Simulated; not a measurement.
## Geometry relaxation of Hf6Si6SO23 (part 4 of 4)

The same run, continued: Hf6Si6SO23 (defect cell, 36 atoms in the cell); DFT PBEsol, scalar-relativistic, plane waves, PAW, no spin polarisation; cutoff 420 eV, 2×2×2 k-mesh, Gaussian smearing of 0.02 eV. The structure derives from a Materials Project entry. It belongs to a series of runs on one base structure; here: S_O, charge +0, atoms relaxed at the host's cell.

Trajectory as extended XYZ, continued
```
36
Lattice="0.0000 -6.5820 0.0000 -6.5820 0.0000 0.0000 3.2910 3.2910 -8.9492" Properties=species:S:1:pos:R:3:forces:R:3 step=4 energy=-111153.44758
Hf    0.0000   -0.0164   -6.0682    0.0000  -0.1733   0.2331
Hf   -6.5820   -6.5444    0.0642    0.0000   0.0466  -0.1183
Hf   -3.2910   -3.3167   -2.9924    0.0000  -0.0482   0.0701
Hf   -3.2910    0.0197   -1.4819    0.0000  -0.0887  -0.0398
Hf    0.0000   -3.5121   -4.5839    0.0000   0.1822   0.1576
Hf   -3.2910    0.0144   -7.4802    0.0000   0.0397   0.1450
Si    0.0000   -3.2915   -1.5024    0.0000  -0.0267   0.0462
Si   -3.2910   -0.0177   -4.5016    0.0000   0.0750   0.0102
Si    0.0000   -3.3025   -7.4841    0.0000   0.0460  -0.0545
Si   -3.2910   -3.2752   -0.0361    0.0000   0.0199   0.0282
Si    0.0000    0.2645   -2.7841    0.0000   0.0726   0.1185
Si   -3.2910   -3.3152   -5.9677    0.0000  -0.0305  -0.0482
S     0.0000   -1.3221   -3.9417    0.0000   0.0827  -0.2809
O    -3.2910    2.0716   -7.0718    0.0000   0.0439  -0.0780
O    -3.2910   -4.5127   -1.0732    0.0000   0.0021  -0.0392
O    -5.3413   -3.4368   -2.5438    0.0269  -0.0932  -0.0554
O    -2.0767    0.0206   -5.5978   -0.0724   0.0080  -0.0427
O     1.2191   -3.3260   -8.5328    0.0331  -0.0234  -0.0246
O    -1.2408   -3.4368   -2.5438   -0.0269  -0.0932  -0.0554
O    -4.5054    0.0206   -5.5978    0.0724   0.0080  -0.0427
O    -1.2191   -3.3260   -8.5328   -0.0331  -0.0234  -0.0246
O    -3.2910   -2.0618   -1.1167    0.0000  -0.0215  -0.0208
O     0.0000    1.1960   -4.0904    0.0000  -0.0240   0.0331
O    -3.2910   -2.0760   -7.0248    0.0000   0.0436   0.0575
O    -1.2362    0.2331   -1.7744   -0.0194   0.0992   0.0357
O    -4.5076   -3.3583   -4.9023   -0.0587  -0.0025   0.0361
O    -1.2180    0.0221   -7.9042   -0.0239  -0.0188  -0.0099
O     0.0000   -2.0180   -0.4839    0.0000   0.0751   0.0751
O    -3.2910    1.1894   -3.4016    0.0000  -0.0005   0.0172
O     0.0000   -2.0806   -6.4363    0.0000  -0.1969  -0.0069
O     0.0000   -4.4495   -0.3332    0.0000  -0.0630  -0.0612
O    -3.2910   -1.2292   -3.4044    0.0000  -0.0411  -0.0304
O     0.0000    2.0382   -6.4294    0.0000   0.0474  -0.0946
O     1.2180    0.0221   -7.9042    0.0239  -0.0188  -0.0099
O    -5.3459    0.2331   -1.7744    0.0194   0.0992   0.0357
O    -2.0744   -3.3583   -4.9023    0.0587  -0.0025   0.0361
36
Lattice="0.0000 -6.5820 0.0000 -6.5820 0.0000 0.0000 3.2910 3.2910 -8.9492" Properties=species:S:1:pos:R:3:forces:R:3 step=5 energy=-111153.46169
Hf    0.0000   -0.0232   -6.0616    0.0000   0.0242  -0.0030
Hf   -6.5820   -6.5376    0.0601    0.0000   0.0147   0.0210
Hf   -3.2910   -3.3241   -2.9885    0.0000  -0.0361  -0.0220
Hf   -3.2910    0.0098   -1.4843    0.0000  -0.0228  -0.0058
Hf    0.0000   -3.4981   -4.5755    0.0000   0.0495  -0.0616
Hf   -3.2910    0.0204   -7.4729    0.0000   0.0217   0.0303
Si    0.0000   -3.2961   -1.5014    0.0000   0.0851   0.0309
Si   -3.2910   -0.0158   -4.5008    0.0000   0.0244  -0.0066
Si    0.0000   -3.3121   -7.4879    0.0000  -0.0464   0.0248
Si   -3.2910   -3.2839   -0.0331    0.0000  -0.0162   0.0389
Si    0.0000    0.2913   -2.7781    0.0000  -0.0761  -0.0736
Si   -3.2910   -3.3142   -5.9668    0.0000  -0.0118  -0.0027
S     0.0000   -1.3015   -3.9439    0.0000  -0.0342   0.0111
O    -3.2910    2.0808   -7.0809    0.0000   0.0003  -0.0062
O    -3.2910   -4.5195   -1.0734    0.0000   0.0153  -0.0129
O    -5.3443   -3.4489   -2.5494   -0.0172  -0.0083   0.0099
O    -2.0801    0.0299   -5.5999   -0.0121  -0.0120  -0.0059
O     1.2196   -3.3377   -8.5377   -0.0094   0.0100  -0.0139
O    -1.2377   -3.4489   -2.5494    0.0172  -0.0083   0.0099
O    -4.5019    0.0299   -5.5999    0.0121  -0.0120  -0.0059
O    -1.2196   -3.3377   -8.5377    0.0094   0.0100  -0.0139
O    -3.2910   -2.0725   -1.1185    0.0000   0.0164  -0.0240
O     0.0000    1.2049   -4.0949    0.0000  -0.0207   0.0026
O    -3.2910   -2.0689   -7.0166    0.0000   0.0022  -0.0048
O    -1.2383    0.2584   -1.7728   -0.0019   0.0068   0.0213
O    -4.5084   -3.3627   -4.9000    0.0140   0.0091   0.0066
O    -1.2191    0.0109   -7.9024    0.0015  -0.0029  -0.0154
O     0.0000   -2.0137   -0.4908    0.0000   0.0098   0.0068
O    -3.2910    1.1855   -3.3970    0.0000  -0.0169   0.0082
O     0.0000   -2.0967   -6.4319    0.0000  -0.0044   0.0208
O     0.0000   -4.4486   -0.3300    0.0000  -0.0060  -0.0165
O    -3.2910   -1.2356   -3.4114    0.0000   0.0083   0.0295
O     0.0000    2.0316   -6.4319    0.0000   0.0146   0.0094
O     1.2191    0.0109   -7.9024   -0.0015  -0.0029  -0.0154
O    -5.3437    0.2584   -1.7728    0.0019   0.0068   0.0213
O    -2.0736   -3.3627   -4.9000   -0.0140   0.0091   0.0066
36
Lattice="0.0000 -6.5820 0.0000 -6.5820 0.0000 0.0000 3.2910 3.2910 -8.9492" Properties=species:S:1:pos:R:3:forces:R:3 step=6 energy=-111153.46288
Hf    0.0000   -0.0259   -6.0614    0.0000   0.0072  -0.0075
Hf   -6.5820   -6.5296    0.0603    0.0000   0.0025  -0.0039
Hf   -3.2910   -3.3271   -2.9886    0.0000  -0.0027   0.0107
Hf   -3.2910    0.0079   -1.4848    0.0000  -0.0075  -0.0019
Hf    0.0000   -3.5008   -4.5786    0.0000  -0.0177   0.0150
Hf   -3.2910    0.0241   -7.4713    0.0000   0.0016  -0.0178
Si    0.0000   -3.2866   -1.5010    0.0000   0.0019   0.0177
Si   -3.2910   -0.0171   -4.5002    0.0000  -0.0035   0.0128
Si    0.0000   -3.3154   -7.4881    0.0000   0.0012  -0.0096
Si   -3.2910   -3.2859   -0.0331    0.0000  -0.0073  -0.0075
Si    0.0000    0.2835   -2.7801    0.0000   0.0344   0.0041
Si   -3.2910   -3.3126   -5.9668    0.0000   0.0051  -0.0014
S     0.0000   -1.3067   -3.9448    0.0000  -0.0123  -0.0104
O    -3.2910    2.0831   -7.0809    0.0000  -0.0028   0.0003
O    -3.2910   -4.5191   -1.0766    0.0000   0.0011   0.0090
O    -5.3447   -3.4467   -2.5482    0.0021   0.0050  -0.0080
O    -2.0806    0.0275   -5.6001    0.0030  -0.0024   0.0000
O     1.2190   -3.3359   -8.5388   -0.0051   0.0001   0.0066
O    -1.2374   -3.4467   -2.5482   -0.0021   0.0050  -0.0080
O    -4.5014    0.0275   -5.6001   -0.0030  -0.0024   0.0000
O    -1.2190   -3.3359   -8.5388    0.0051   0.0001   0.0066
O    -3.2910   -2.0731   -1.1179    0.0000   0.0061  -0.0008
O     0.0000    1.2011   -4.0950    0.0000  -0.0004  -0.0124
O    -3.2910   -2.0670   -7.0172    0.0000  -0.0028   0.0126
O    -1.2375    0.2596   -1.7726   -0.0028  -0.0038   0.0009
O    -4.5076   -3.3622   -4.8992   -0.0023   0.0028  -0.0047
O    -1.2193    0.0081   -7.9029    0.0060   0.0018   0.0082
O     0.0000   -2.0058   -0.4889    0.0000  -0.0147  -0.0089
O    -3.2910    1.1837   -3.3969    0.0000  -0.0024  -0.0057
O     0.0000   -2.1014   -6.4294    0.0000   0.0035   0.0027
O     0.0000   -4.4417   -0.3310    0.0000  -0.0079   0.0085
O    -3.2910   -1.2355   -3.4081    0.0000   0.0126  -0.0089
O     0.0000    2.0286   -6.4324    0.0000  -0.0021  -0.0029
O     1.2193    0.0081   -7.9029   -0.0060   0.0018   0.0082
O    -5.3445    0.2596   -1.7726    0.0028  -0.0038   0.0009
O    -2.0744   -3.3622   -4.8992    0.0023   0.0028  -0.0047
36
Lattice="0.0000 -6.5820 0.0000 -6.5820 0.0000 0.0000 3.2910 3.2910 -8.9492" Properties=species:S:1:pos:R:3:forces:R:3 step=7 energy=-111153.46296
Hf    0.0000   -0.0251   -6.0617    0.0000  -0.0006   0.0016
Hf   -6.5820   -6.5304    0.0603    0.0000   0.0012   0.0018
Hf   -3.2910   -3.3273   -2.9883    0.0000   0.0008  -0.0009
Hf   -3.2910    0.0072   -1.4849    0.0000   0.0002  -0.0010
Hf    0.0000   -3.5005   -4.5781    0.0000   0.0009  -0.0020
Hf   -3.2910    0.0238   -7.4717    0.0000   0.0006   0.0012
Si    0.0000   -3.2874   -1.5005    0.0000  -0.0019   0.0008
Si   -3.2910   -0.0172   -4.5003    0.0000  -0.0015  -0.0018
Si    0.0000   -3.3148   -7.4880    0.0000   0.0002   0.0020
Si   -3.2910   -3.2861   -0.0330    0.0000  -0.0019   0.0018
Si    0.0000    0.2856   -2.7803    0.0000  -0.0062  -0.0096
Si   -3.2910   -3.3126   -5.9668    0.0000   0.0013   0.0009
S     0.0000   -1.3062   -3.9448    0.0000   0.0073   0.0056
O    -3.2910    2.0829   -7.0807    0.0000  -0.0006  -0.0011
O    -3.2910   -4.5196   -1.0759    0.0000   0.0011   0.0006
O    -5.3448   -3.4469   -2.5484    0.0006   0.0000  -0.0005
O    -2.0806    0.0273   -5.6001   -0.0001  -0.0002   0.0000
O     1.2190   -3.3359   -8.5386    0.0002  -0.0003  -0.0010
O    -1.2372   -3.4469   -2.5484   -0.0006   0.0000  -0.0005
O    -4.5014    0.0273   -5.6001    0.0001  -0.0002   0.0000
O    -1.2190   -3.3359   -8.5386   -0.0002  -0.0003  -0.0010
O    -3.2910   -2.0733   -1.1179    0.0000   0.0009  -0.0013
O     0.0000    1.2011   -4.0966    0.0000  -0.0003   0.0034
O    -3.2910   -2.0670   -7.0167    0.0000  -0.0006   0.0000
O    -1.2376    0.2593   -1.7728    0.0001   0.0012   0.0015
O    -4.5078   -3.3617   -4.8993    0.0005  -0.0007   0.0002
O    -1.2190    0.0087   -7.9025    0.0001  -0.0002  -0.0008
O     0.0000   -2.0071   -0.4888    0.0000  -0.0007  -0.0007
O    -3.2910    1.1839   -3.3972    0.0000   0.0007   0.0010
O     0.0000   -2.1008   -6.4293    0.0000  -0.0010  -0.0020
O     0.0000   -4.4428   -0.3307    0.0000  -0.0004   0.0002
O    -3.2910   -1.2352   -3.4082    0.0000   0.0008   0.0011
O     0.0000    2.0292   -6.4326    0.0000   0.0000  -0.0002
O     1.2190    0.0087   -7.9025   -0.0001  -0.0002  -0.0008
O    -5.3444    0.2593   -1.7728   -0.0001   0.0012   0.0015
O    -2.0742   -3.3617   -4.8993   -0.0005  -0.0007   0.0002
```

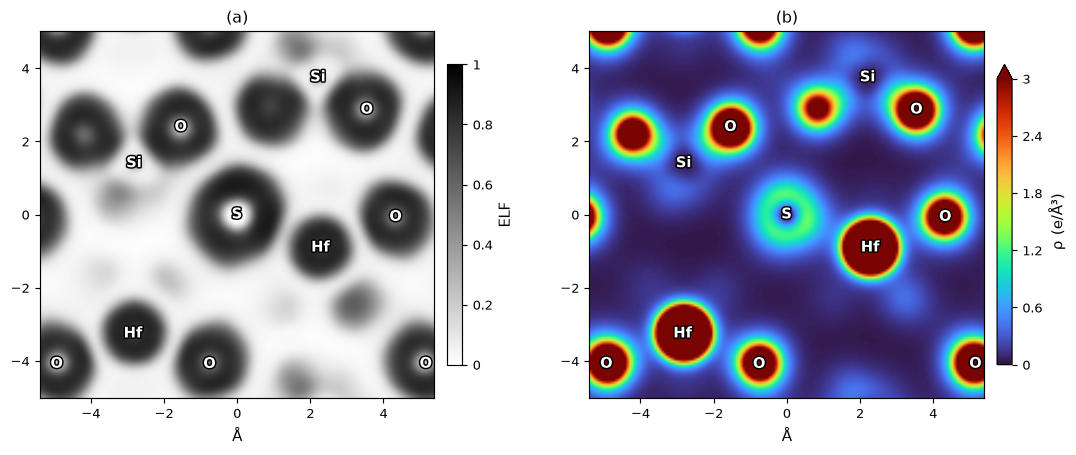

**Figure 1.** (a) ELF; (b) valence electron density on the (110) plane of the calculation cell. Away from the nuclei the density in this plane falls to 0.02 e/Å³ at its lowest. The strong features right at Hf lie inside the PAW spheres (semicore, d or f shells) and say nothing about bonding. The fields are those of the smooth PAW valence density.

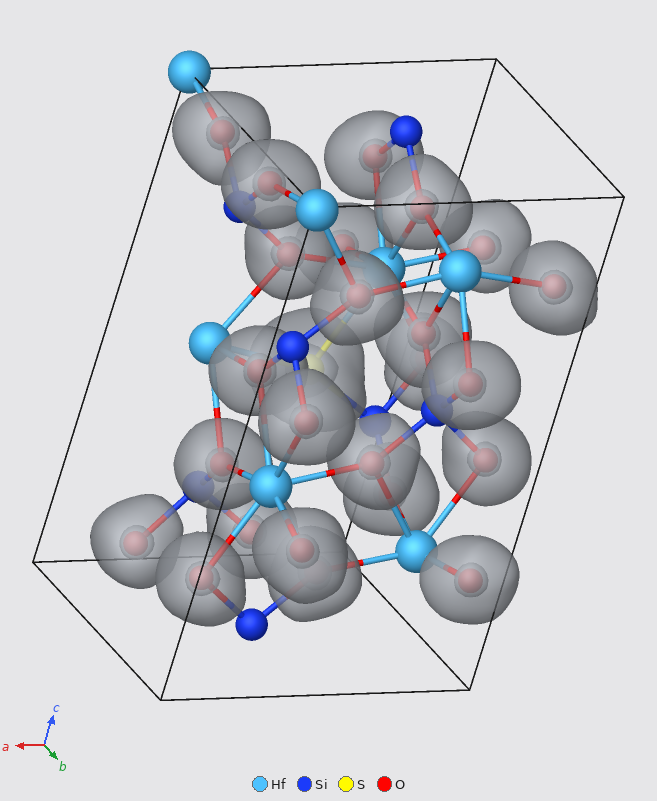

**Figure 2.** Isosurface of the ELF at 0.65 (grey), seen at an oblique angle. Core shells and regions of very low density are left out. Sticks mark near contacts. The outline is the calculation cell. Along the contacts the grid gives the following. Si–O (1.60 Å): the ELF peaks at about 0.85 between the atoms, which marks a polar covalent bond. Hf–O (1.94 Å): the ELF peaks at about 0.85 in the valence shell of O, 0.6 Å from its nucleus, and drops to about 0.20 between the two atoms.

The PBEsol relaxation behind this (36 atoms in its input) took 51 s of wall time on 8 threads of Arm Neoverse V1, with a peak memory of 2.2 GiB. The command was `dft run input.yaml --threads 8 --pin off --max-ram 16384MiB --backend cpu --events-out ev --progress --plain --runs-dir out`. The machine was shared, so the time is rough. The program was a development build.
